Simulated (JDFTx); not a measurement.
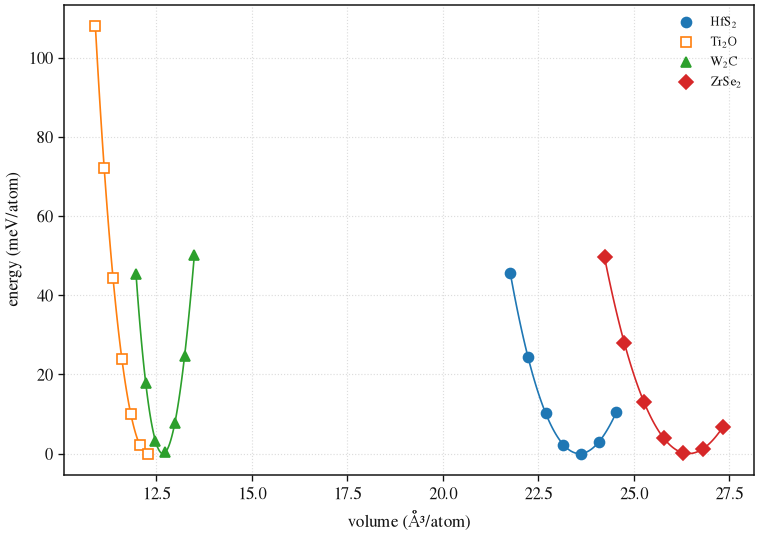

Figure. Energy against volume, with one curve for each compound, for HfS₂, Ti₂O, W₂C and ZrSe₂ (all in space group P-3m1 (No. 164)).

Settings that differ: HfS2: density cutoff 6310 eV, wave cutoff 789 eV, k mesh 8×8×5; Ti2O: density cutoff 4570 eV, wave cutoff 1140 eV, k mesh 10×10×6; W2C: density cutoff 4460 eV, wave cutoff 1120 eV, k mesh 10×10×6; ZrSe2: density cutoff 9360 eV, wave cutoff 1170 eV, k mesh 8×8×5.

The fitted equilibrium volumes, smallest first, are Ti₂O 12.279, W₂C 12.669, HfS₂ 23.584, ZrSe₂ 26.438 Å³/atom. The fitted bulk moduli, smallest first, are ZrSe₂ 74.8, HfS₂ 91.3, Ti₂O 181.5, W₂C 335.7 GPa.

Computed with JDFTx 1.7.0 (patched build): plane-wave DFT, no spin polarisation; energies at scaled volumes of the given cell, shape and fractions fixed, counted from the fit's minimum, third-order Birch-Murnaghan fit. Level: PBE.

- occupations: Fermi–Dirac
- smearing width: 0.05 eV
- potentials: PseudoDojo SR PBE 0.5 standard

Keep in mind: the fit and the printed pressures may not fully agree, or the minimum may lie near the end of the range (Ti2O); forces may be off by hundredths of eV/Å (Ti2O, W2C); the atomic fractions, and in a volume scan the shape, are frozen while scaling, which makes layered, chain and framework solids too stiff.
